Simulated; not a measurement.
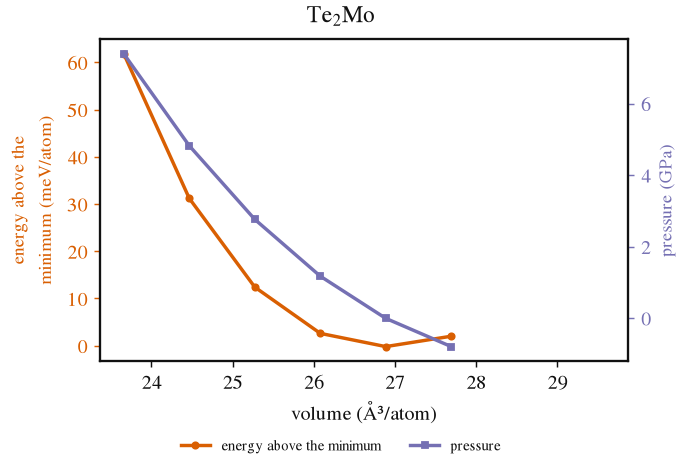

The plot gives the computed energy above the minimum and pressure against volume for Te₂Mo, space group P-6m2 (No. 187).

Cell as given: a = 3.495 Å, b = 3.495 Å, c = 7.624 Å, α = 90.00°, β = 90.00°, γ = 120.00°; 3 atoms.

Calculation: third-order Birch-Murnaghan fit to density functional energies at scaled volumes of the given relaxed cell, shape and atoms relaxed at each volume (as far as symmetry leaves them free); energies count from the fitted minimum; plane waves with PAW datasets, Γ-centred k mesh. Level: PBE with D3(BJ), no spin polarisation.

wave cutoff 420 eV; k mesh 9×9×4; occupations Gaussian; smearing width 0.02 eV.

The points at volume 28.499 Å³/atom and 29.575 Å³/atom are left out of the plot. What values does the calculation give there?

```json
{"volume (Å³/atom)": "28.499", "energy above the minimum (meV/atom)": "7.3", "pressure (GPa)": "-1.26"}
{"volume (Å³/atom)": "29.575", "energy above the minimum (meV/atom)": "16.9", "pressure (GPa)": "-1.54"}
```

Caveats: a crossing between the sampled k points may be missed; odd k mesh can miss points on the zone edge; pressure derivative unusual.

Wall time of the runs with 3 atoms in the input, where recorded: PBE+D3(BJ) cell relaxation, 42 s; PBE+D3(BJ) fixed-volume relaxation (7 runs), 38 to 53 s each. They ran on one thread of Arm Neoverse V2. Each time covers all that its run computed. The hosts were shared, and the program was a development build.
